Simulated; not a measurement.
Al24N25 (charge −2): geometry relaxation (part 4 of 4)

The same run, continued: Al24N25 (defect cell, 49 atoms in the cell, total charge −2); DFT PBE, scalar-relativistic, plane waves, PAW, spin-polarised; cutoff 420 eV, 2×2×2 k-mesh, Gaussian smearing of 0.01 eV, collinear spins. The structure derives from a Materials Project entry. It belongs to a series of runs on one base structure; here: N interstitial, charge -2, atoms relaxed at the host's cell.

## Trajectory as extended XYZ, continued
```
49
Lattice="3.1302 -5.4217 5.0180 3.1302 5.4217 5.0180 -6.2604 0.0000 5.0180" Properties=species:S:1:pos:R:3:forces:R:3 step=4 energy=-22541.08529
Al    0.0500   -1.8162    7.4900   -0.0002   0.0087   0.0033
Al   -0.0419   -1.8348   12.4995   -0.0027   0.0114  -0.0246
Al   -1.5979    0.8648    7.4900    0.0076  -0.0042   0.0033
Al    3.1595   -1.6697    7.6065   -0.0024  -0.0224   0.0122
Al   -4.7440    0.8640    7.4957   -0.0543  -0.0268  -0.0715
Al    1.5479    0.9514    7.4900   -0.0074  -0.0045   0.0033
Al    1.6099    0.8811   12.4995   -0.0085  -0.0080  -0.0246
Al   -0.1337    3.5711    7.6065    0.0206   0.0091   0.0122
Al   -3.0258   -1.9014    7.6065   -0.0182   0.0133   0.0122
Al   -1.5680    0.9537   12.4995    0.0112  -0.0034  -0.0246
Al    1.6238   -4.5404    7.4957    0.0504  -0.0336  -0.0715
Al    3.1202    3.6764    7.4957    0.0039   0.0604  -0.0715
Al   -1.5494   -0.9315   10.0307   -0.0241  -0.0060  -0.0115
Al    4.7894   -0.8278   10.1406   -0.0090  -0.0142   0.1189
Al   -3.1477    1.7921    9.9839    0.0108  -0.0598  -0.0012
Al    1.5814   -0.8761   10.0307    0.0173  -0.0179  -0.0115
Al    0.0144    1.8450    4.9812   -0.0011   0.0238   0.0012
Al   -0.0320    1.8076   10.0307    0.0068   0.0239  -0.0115
Al   -3.1117   -3.7339   10.1406   -0.0077   0.0149   0.1189
Al   -1.6778    4.5617   10.1406    0.0168  -0.0008   0.1189
Al    1.5906   -0.9350    4.9812    0.0211  -0.0109   0.0012
Al    3.1258    1.8299    9.9839   -0.0572   0.0205  -0.0012
Al    0.0218   -3.6220    9.9839    0.0464   0.0393  -0.0012
Al   -1.6050   -0.9100    4.9812   -0.0200  -0.0128   0.0012
N     0.0370   -1.7978    9.4113   -0.0024  -0.0263   0.0065
N    -3.1504    3.5127    9.3225   -0.0025  -0.0726  -0.0045
N    -1.5754    0.8669    9.4113   -0.0216   0.0152   0.0065
N     3.1728   -1.7231    9.5083   -0.0213  -0.0162   0.0259
N     1.5577    0.8775    4.4247    0.0041   0.0097  -0.0040
N     1.5384    0.9309    9.4113    0.0239   0.0111   0.0065
N    -1.4669   -4.4847    9.3225    0.0641   0.0341  -0.0045
N    -0.0942    3.6093    9.5083    0.0247  -0.0103   0.0259
N    -3.0786   -1.8862    9.5083   -0.0034   0.0265   0.0259
N     4.6173    0.9720    9.3225   -0.0616   0.0384  -0.0045
N    -1.5388    0.9102    4.4247   -0.0104  -0.0013  -0.0040
N    -0.0189   -1.7877    4.4247    0.0063  -0.0084  -0.0040
N    -1.5312   -0.9421    6.9222    0.0149   0.0004  -0.0233
N    -1.5531   -0.8501   11.9188    0.0117   0.0165  -0.0064
N    -3.1594    1.7697    6.8727    0.0154   0.0050   0.0012
N     1.5815   -0.8550    6.9222   -0.0078   0.0127  -0.0233
N     3.1422   -3.4194    7.1313    0.0012   0.0099   0.0385
N    -0.0503    1.7971    6.9222   -0.0071  -0.0131  -0.0233
N     0.0403    1.7700   11.9188    0.0084  -0.0184  -0.0064
N     1.5127   -0.9200   11.9188   -0.0202   0.0019  -0.0064
N    -4.5324   -1.0115    7.1313    0.0079  -0.0060   0.0385
N     3.1123    1.8513    6.8727   -0.0034  -0.0158   0.0012
N     0.0471   -3.6210    6.8727   -0.0120   0.0108   0.0012
N     1.3902    4.4309    7.1313   -0.0091  -0.0039   0.0385
N     0.0000    0.0000    0.8892    0.0000   0.0000  -0.1815
49
Lattice="3.1302 -5.4217 5.0180 3.1302 5.4217 5.0180 -6.2604 0.0000 5.0180" Properties=species:S:1:pos:R:3:forces:R:3 step=6 energy=-22541.09026
Al    0.0493   -1.8152    7.4909    0.0001  -0.0003   0.0003
Al   -0.0413   -1.8353   12.5014   -0.0001   0.0014   0.0004
Al   -1.5967    0.8649    7.4909   -0.0003   0.0001   0.0003
Al    3.1593   -1.6713    7.6080    0.0015   0.0023   0.0012
Al   -4.7446    0.8634    7.4907   -0.0006   0.0000  -0.0059
Al    1.5474    0.9503    7.4909    0.0002   0.0002   0.0003
Al    1.6101    0.8819   12.5014   -0.0012  -0.0007   0.0004
Al   -0.1323    3.5717    7.6080   -0.0027   0.0001   0.0012
Al   -3.0270   -1.9004    7.6080    0.0013  -0.0024   0.0012
Al   -1.5687    0.9534   12.5014    0.0012  -0.0006   0.0004
Al    1.6246   -4.5406    7.4907    0.0003  -0.0005  -0.0059
Al    3.1200    3.6772    7.4907    0.0003   0.0005  -0.0059
Al   -1.5495   -0.9318   10.0319   -0.0003  -0.0001   0.0011
Al    4.7858   -0.8309   10.1453    0.0012   0.0011  -0.0015
Al   -3.1479    1.7839    9.9838    0.0006   0.0016  -0.0003
Al    1.5817   -0.8760   10.0319    0.0003  -0.0002   0.0011
Al    0.0154    1.8439    4.9807   -0.0003   0.0006  -0.0017
Al   -0.0322    1.8078   10.0319    0.0000   0.0003   0.0011
Al   -3.1125   -3.7292   10.1453    0.0003  -0.0016  -0.0015
Al   -1.6733    4.5601   10.1453   -0.0016   0.0005  -0.0015
Al    1.5891   -0.9353    4.9807    0.0007   0.0000  -0.0017
Al    3.1189    1.8342    9.9838    0.0011  -0.0013  -0.0003
Al    0.0290   -3.6181    9.9838   -0.0017  -0.0003  -0.0003
Al   -1.6046   -0.9086    4.9807   -0.0004  -0.0006  -0.0017
N     0.0377   -1.7966    9.4120    0.0002  -0.0003  -0.0008
N    -3.1501    3.5038    9.3241   -0.0002   0.0010   0.0043
N    -1.5747    0.8656    9.4120   -0.0004   0.0000  -0.0008
N     3.1706   -1.7255    9.5103   -0.0010  -0.0010   0.0012
N     1.5568    0.8756    4.4212   -0.0002  -0.0003   0.0026
N     1.5370    0.9309    9.4120    0.0002   0.0003  -0.0008
N    -1.4593   -4.4799    9.3241   -0.0008  -0.0007   0.0043
N    -0.0909    3.6085    9.5103    0.0013  -0.0004   0.0012
N    -3.0796   -1.8830    9.5103   -0.0003   0.0013   0.0012
N     4.6094    0.9762    9.3241    0.0010  -0.0004   0.0043
N    -1.5367    0.9104    4.4212    0.0003   0.0000   0.0026
N    -0.0201   -1.7861    4.4212   -0.0002   0.0003   0.0026
N    -1.5314   -0.9416    6.9212   -0.0002   0.0002  -0.0006
N    -1.5526   -0.8504   11.9204   -0.0008  -0.0003  -0.0009
N    -3.1569    1.7697    6.8722    0.0002  -0.0006   0.0002
N     1.5811   -0.8554    6.9212   -0.0001  -0.0002  -0.0006
N     3.1427   -3.4212    7.1313    0.0001  -0.0025   0.0021
N    -0.0498    1.7970    6.9212    0.0003   0.0000  -0.0006
N     0.0398    1.7698   11.9204    0.0002   0.0009  -0.0009
N     1.5128   -0.9194   11.9204    0.0007  -0.0006  -0.0009
N    -4.5342   -1.0110    7.1313   -0.0022   0.0012   0.0021
N     3.1111    1.8491    6.8722   -0.0006   0.0001   0.0002
N     0.0458   -3.6188    6.8722    0.0004   0.0005   0.0002
N     1.3915    4.4323    7.1313    0.0021   0.0013   0.0021
N     0.0000    0.0000    0.8724    0.0000   0.0000  -0.0057
```

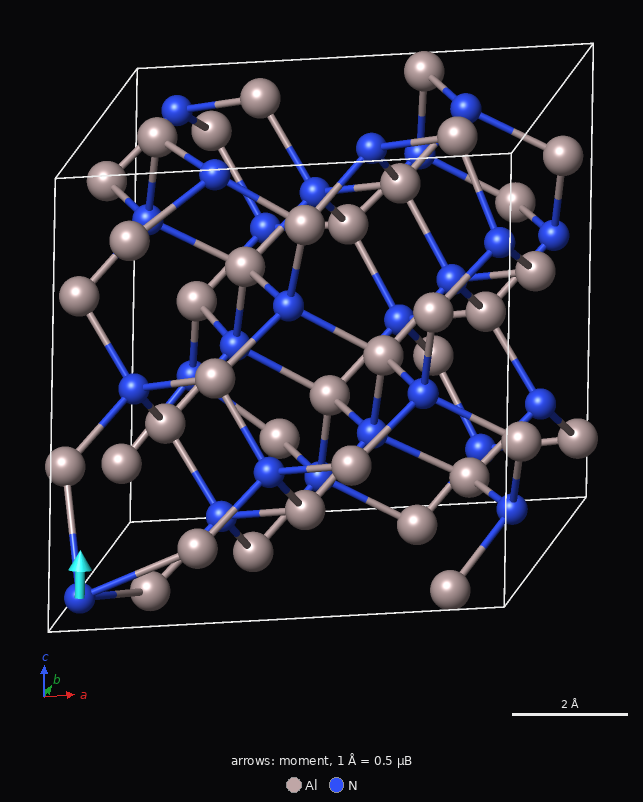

Magnetic moments of the sites as teal arrows (ball-and-stick view of the cell of the calculation, seen slightly off an axis); small moments hardly show. The run is collinear, so the axis drawn is arbitrary. Site moments: N49 (0.43 μB); N41, N45, N48 (0.06 μB). They are counted near the atoms and needn't add up to the moment of the cell. Atoms are counted from 1 in the order of the input.

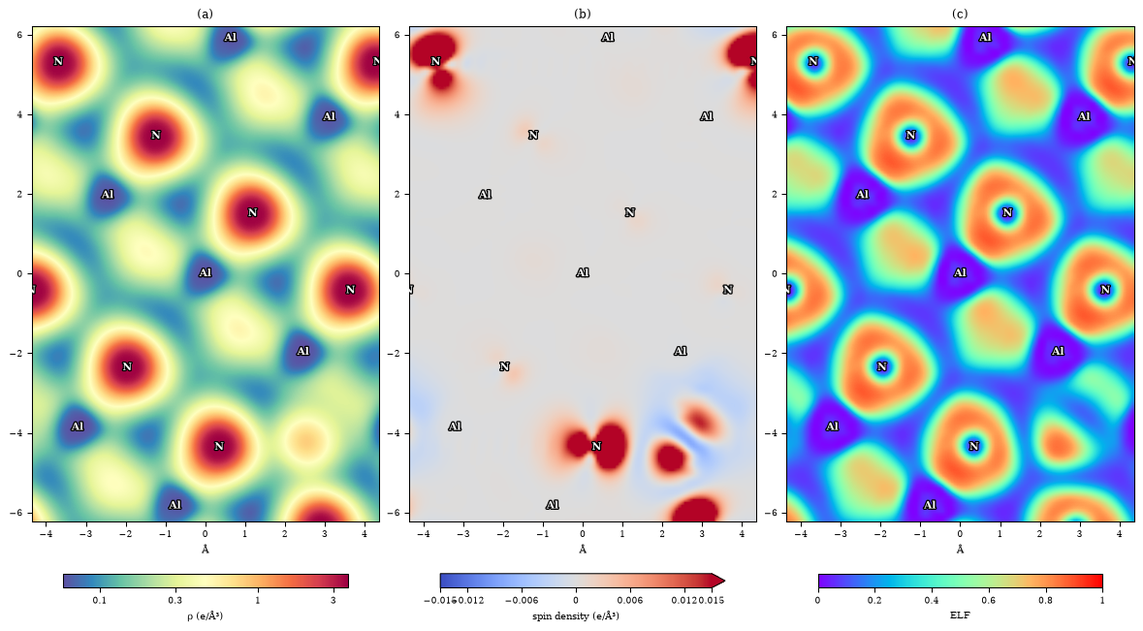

(a) valence pseudo-density; (b) magnetisation density (up minus down); (c) ELF on the (11̄0) plane of the calculation cell. Atoms in the plane: Al and N. Away from the nuclei the density in this plane falls to 0.07 e/Å³ at its lowest. The largest spin moments sit on N: +0.4 μB in one cell of 49 atoms: a single local moment. The cell of the calculation (49 atoms) carries 1.0 μB net. In a PAW calculation such maps are meaningful between the atoms, not at the nuclei.

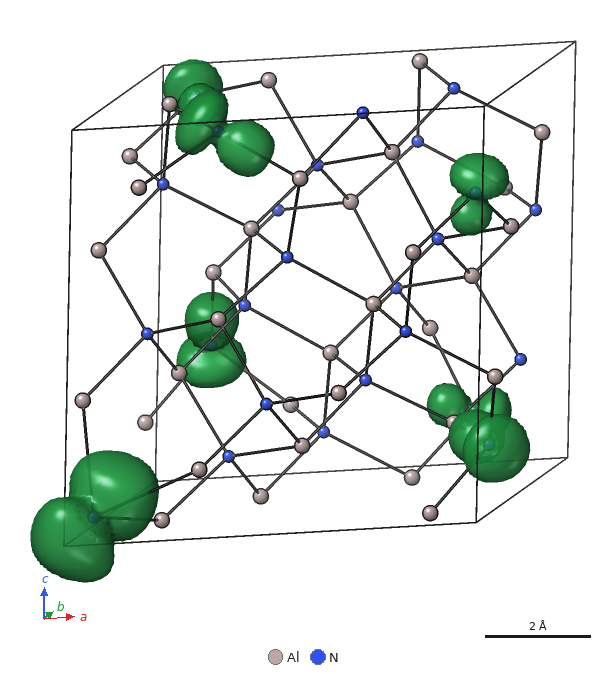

Isosurfaces of the spin density at +0.015 (green) and −0.015 e/Å³ (red), seen slightly off an axis. Sticks mark near contacts. The outline is the calculation cell. The largest spin moments sit on N: +0.4 μB in one cell of 49 atoms: a single local moment. The cell of the calculation (49 atoms) carries 1.0 μB net. Only one sign reaches the isovalue.

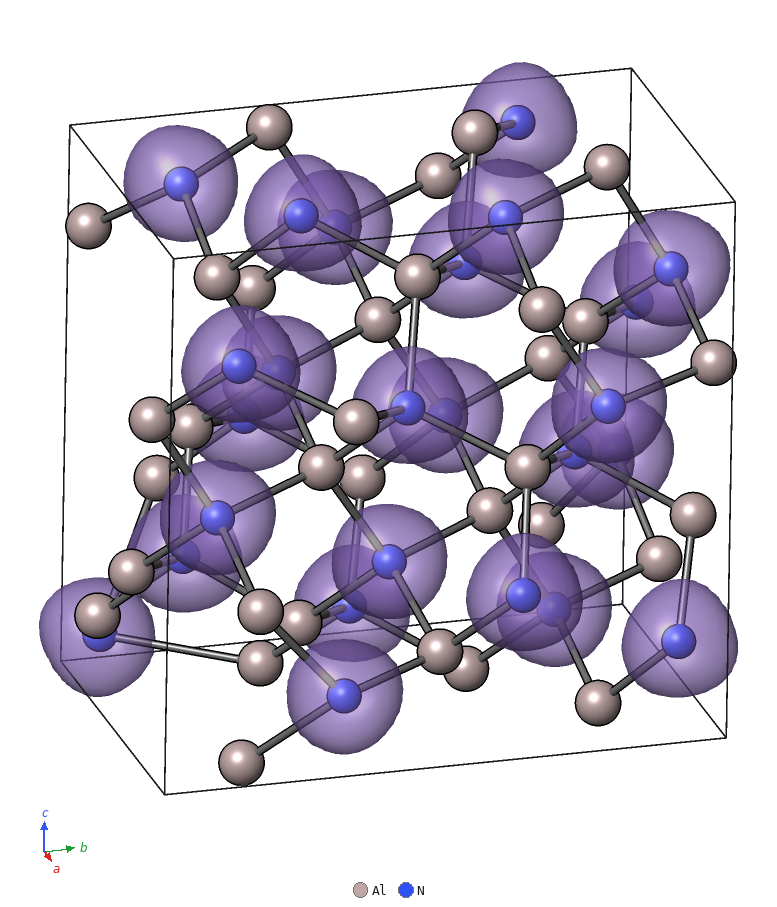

Isosurface of the valence charge density (pseudo) at 0.8 e/Å³ (purple), seen slightly off an axis. Sticks mark near contacts. The outline is the calculation cell. At this value the density breaks into separate islands; it holds about 50 % of the electrons treated as valence. It is pinched off along the Al–N (1.81 Å), Al–N (1.86 Å), Al–N (1.90 Å) and Al–N (1.94 Å) contacts. On the grid the lowest density along these lines, outside the cores, is 0.65 e/Å³ (Al–N, 1.81 Å), 0.59 e/Å³ (Al–N, 1.86 Å), 0.56 e/Å³ (Al–N, 1.90 Å) and 0.52 e/Å³ (Al–N, 1.94 Å).

## Summary

- outcome: converged
- electrons treated: 199
- free energy: −22541.0903 eV
- Fermi energy: 8.891 eV
- gap on the k-point mesh: 0.53 eV
- net moment of the cell: 1.00 μB
- integrated absolute moment: 1.10 μB
- final volume: 510.97 Å³
- largest force (length of the vector) at the end: 0.006 eV/Å
- hardware: 4 threads of Arm Neoverse V1, 24 GiB of memory available, shared host
- wall time: 2 min (CPU time 7.7 min)
- peak memory: 1.8 GiB
